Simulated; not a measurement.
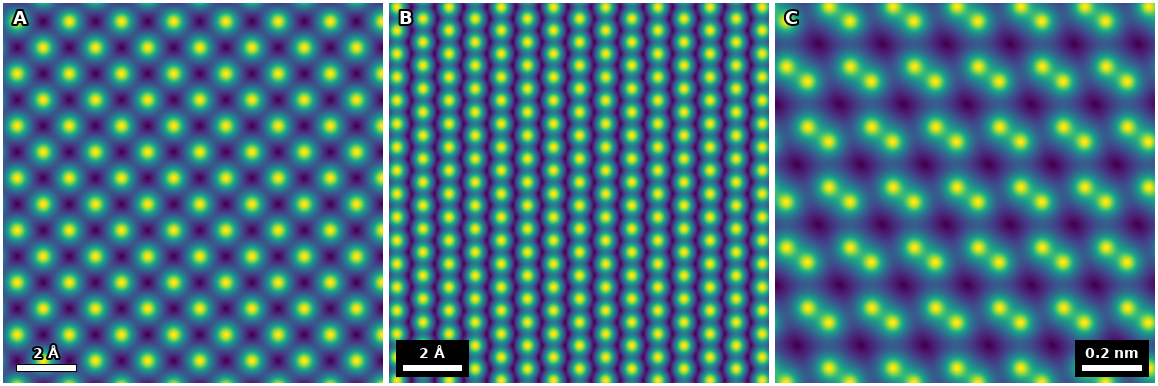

Three views of C (Fd-3m, No. 227) along different zone axes. Computed as the sum of neutral-atom potentials (tabulated electron scattering factors, B = 0.5 Å²) projected along the beam and smoothed by 0.25 Å; brighter is more positive. The display is stretched by a gamma of 0.6; percentages refer to the linear signal. Model: the end point of a relaxation with DFT PBE, scalar-relativistic, plane waves, PAW.

```xyz
8
Lattice="3.5715 0.0000 0.0000 0.0000 3.5715 0.0000 0.0000 0.0000 3.5715" Properties=species:S:1:pos:R:3 pbc="T T T"
C     0.0000    0.0000    1.7857
C     0.8929    2.6786    0.8929
C     0.0000    1.7857    0.0000
C     0.8929    0.8929    2.6786
C     1.7857    0.0000    0.0000
C     2.6786    2.6786    2.6786
C     1.7857    1.7857    1.7857
C     2.6786    0.8929    0.8929
```

**Match the panels to the zone axes [001], [110] and [210].**

A is [001]: projected cell 1.26 × 1.26 Å, 90°, plane group p4mm. B is [210]: projected cell 0.80 × 0.98 Å, 114°, plane group c2mm. C is [110]: projected cell 2.19 × 2.19 Å, 109°, plane group c2mm.

The PBE cell relaxation behind this (2 atoms in its input) took 2.5 s on one thread (processor not recorded). The program was a development build.
